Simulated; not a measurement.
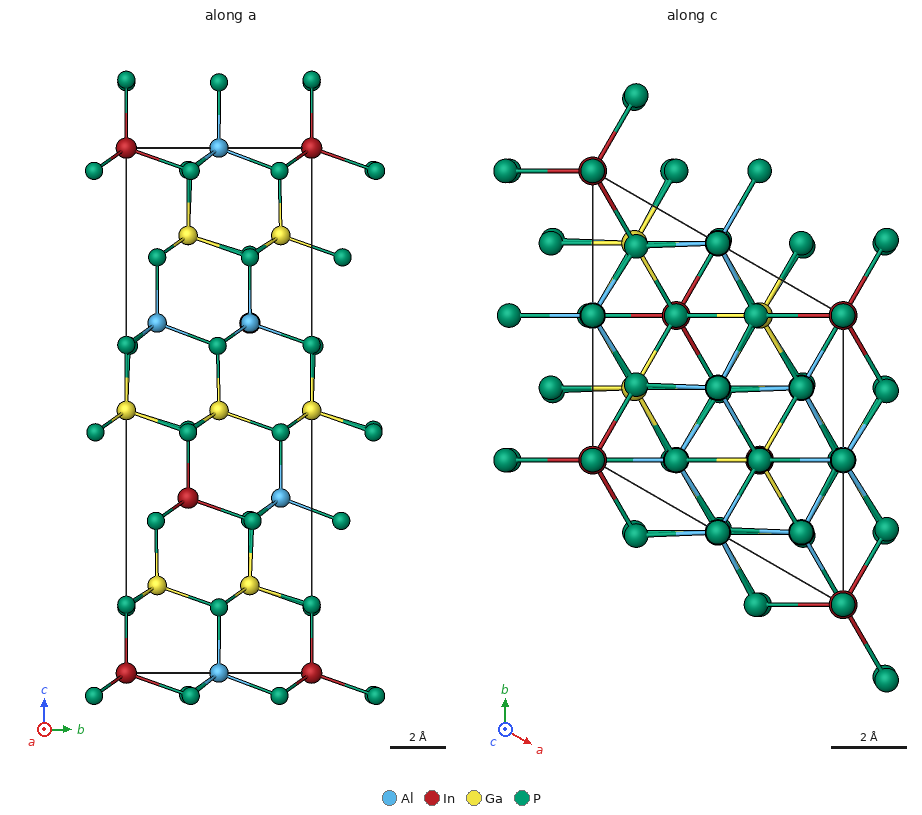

We look at a ball-and-stick model of the crystal along the a axis and along the c axis. The edges of the conventional unit cell are marked. Some neighbours outside the box are added.

Al3InGa4P8, space group R3m (No. 160), a = 7.78 Å, b = 7.78 Å, c = 19.09 Å, α = 90.00°, β = 90.00°, γ = 120.00°.

Calculation details: unnamed code, DFT PBEsol, scalar-relativistic, plane waves, PAW; plane waves up to 420 eV, k-points about 0.25 Å⁻¹ apart, Gaussian smearing of 0.02 eV, no spin polarisation.

> Classify it as metallic or gapped, with the value.

A semiconductor at this level, with a gap of 1.36 eV on the k-mesh (the true edges may lie between mesh points, so the gap can be somewhat smaller).

Source of the structure: a structure listed in the Materials Project, with elements exchanged, so it need not be a known form of the compound. This is the structure after a relaxation with the program, DFT PBEsol, scalar-relativistic, plane waves, PAW.

Timing: the PBEsol cell relaxation behind this (16 atoms in its input) took 5.9 min (wall time) on 2 threads of Intel Xeon Platinum 8259CL (Skylake/Cascade Lake), with a peak memory of 1.3 GiB. The host was shared, and the program was a development build.
